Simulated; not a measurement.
The coordinates of a crystal:

```cif
data_structure
_symmetry_space_group_name_H-M 'P 1'
_symmetry_Int_Tables_number 1
_cell_length_a 7.7866
_cell_length_b 7.7866
_cell_length_c 7.7866
_cell_angle_alpha 90.082
_cell_angle_beta 119.953
_cell_angle_gamma 119.953
_cell_volume 334.07
loop_
_atom_site_label
_atom_site_type_symbol
_atom_site_fract_x
_atom_site_fract_y
_atom_site_fract_z
_atom_site_occupancy
Al1 Al 0.60643 0.39356 0.16142 1
Al2 Al 0.10334 0.39620 0.66236 1
Al3 Al 0.14732 0.89424 0.15261 1
Al4 Al 0.57437 0.90422 0.63591 1
Ga1 Ga 0.62719 0.88254 0.16960 1
Ga2 Ga 0.10683 0.89825 0.66190 1
Ga3 Ga 0.09564 0.41183 0.16222 1
Ga4 Ga 0.60302 0.40686 0.65461 1
P1 P 0.85668 0.52362 0.53497 1
P2 P 0.34841 0.50965 0.03741 1
P3 P 0.33310 0.03157 0.51217 1
P4 P 0.82022 0.04433 0.00522 1
P5 P 0.84869 0.53351 0.03023 1
P6 P 0.35125 0.53155 0.53629 1
P7 P 0.39798 0.02312 0.03377 1
P8 P 0.85435 0.02141 0.54079 1
O1 O 0.00000 0.00000 0.00000 1
```

Question: Before looking at a picture, describe the arrangement of atoms.

Answer: The material is Al$_{4}$Ga$_{4}$P$_{8}$O. There is no symmetry operation other than the lattice translations (P1). It has 17 atoms to the cell (4 Al, 4 Ga, 8 P, 1 O). The coordination shell of Ga holds four P in a distorted tetrahedral arrangement at 2.35 to 2.41 Å. Each O atom is coordinated by one Al and one P in a bent arrangement (1.73 Å to Al, 1.62 Å to P). The bonds build a three-dimensional framework.

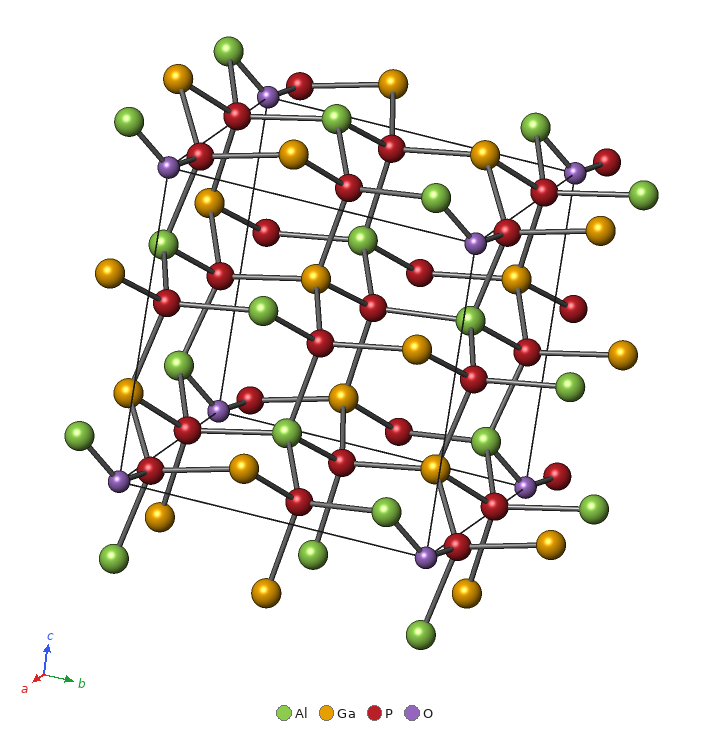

The image is a ball-and-stick drawing of a crystal, viewed slightly off an axis. The edges of the simulation cell are marked. The bonded neighbours beyond the faces are included. Colours: aluminium green, gallium orange, phosphorus red, oxygen purple.

The initial geometry was a structure listed in the Materials Project, repeated into a supercell with a point defect put in. Later steps of the study changed the cell or its atoms. A calculation with the program used it as input.

Cost: a run of the PBE path search behind this (17 atoms in its input) took 7.3 min on 4 threads of AMD EPYC 7R43 (Zen 3), with a peak memory of 2 GiB. Command: `dft run input.yaml --threads 4 --pin off --max-ram 8192MiB --backend cpu --events-out ev --progress --plain --runs-dir out`. The host was shared with other jobs. The program was a development build.
